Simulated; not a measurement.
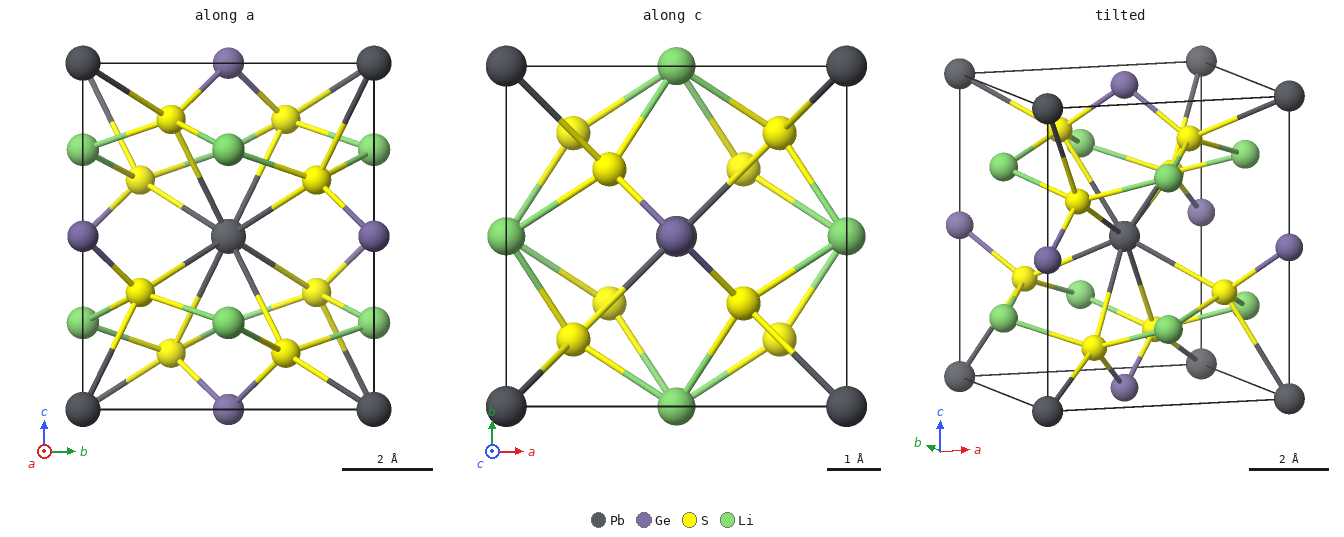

We look at a ball-and-stick model of the crystal along the a axis, along the c axis and slightly off an axis. Atoms at the boundary of the conventional unit cell (the box) are drawn once for each face, edge or corner they touch.

Lattice parameters: a = 6.534 Å, b = 6.534 Å, c = 7.774 Å, α = 90.00°, β = 90.00°, γ = 90.00°.

Bond cut-offs: Ge–S up to 2.79 Å, Li–S up to 3.03 Å, Pb–S up to 3.26 Å (cut-off distances).

Read off the composition.

Li$_{2}$GePbS$_{4}$. The cell holds 4 Li, 2 Ge, 2 Pb, 8 S, counting shared atoms by their share.

To which lattice type does it belong?

Body-centred tetragonal.

Which space group does it belong to?

I-42m (No. 121), with Pb on 2a, Ge on 2b, S on 8i and Li on 4d.

What are the neighbours of S?

Two Pb, two Li and one Ge (about 3.1 to 3.2 Å to Pb, 2.5 Å to Li, 2.2 Å to Ge).

How far does the bonding extend?

The bonds build a three-dimensional framework.

The picture shows a measured structure from the Crystallography Open Database, scaled to 100.5 % of the listed volume; the geometry isn't optimised. The program was used for an electronic-structure calculation on it.

The run behind this (8 atoms in its input) needed 2 min of wall time on one thread (processor not recorded). The program was a development build.
